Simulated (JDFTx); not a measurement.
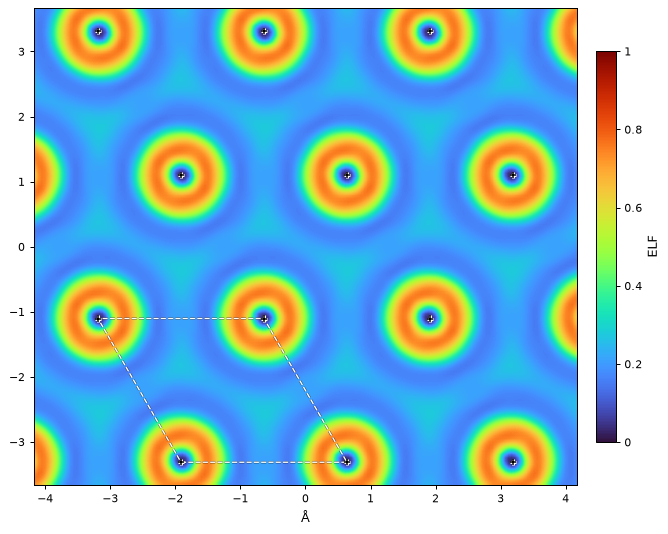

The electron localisation function on a plane through atoms (crosses mark nuclei in the plane).

These are results of Kohn-Sham DFT of a periodic cell, PBE, PseudoDojo-SR-PBE-0.5-standard (JDFTx), not measurements.

Candidates:
A. SnSb, a = 4.31 Å, b = 4.31 Å, c = 10.72 Å, α = 90.00°, β = 90.00°, γ = 120.00°. Space group R-3m.
B. Cu, a = 2.55 Å, b = 2.55 Å, c = 4.14 Å, α = 90.00°, β = 90.00°, γ = 120.00°. Space group P6₃/mmc; a structure from a database of computed crystals, not necessarily the ambient phase; computed pressure about 4 GPa in this cell.
C. Ba, a = 5.05 Å, b = 5.05 Å, c = 5.05 Å, α = 90.00°, β = 90.00°, γ = 90.00°. Space group Im-3m.

Q: Which system is this?

A: Candidate B: Cu on the (001) plane of the conventional cell, which holds Cu. Cu–Cu (2.55 Å): the ELF is about 0.20 at the midpoint; no localised pair shows between them.

Wall time of the runs: PBE equation of state (2 runs), 63 to 79 s each; PBE single point (2 atoms), 2.4 min. They ran on one thread of various Arm Neoverse and Intel Xeon processors. Each time covers all that its run computed. The hosts were shared with other jobs, which can slow a run.
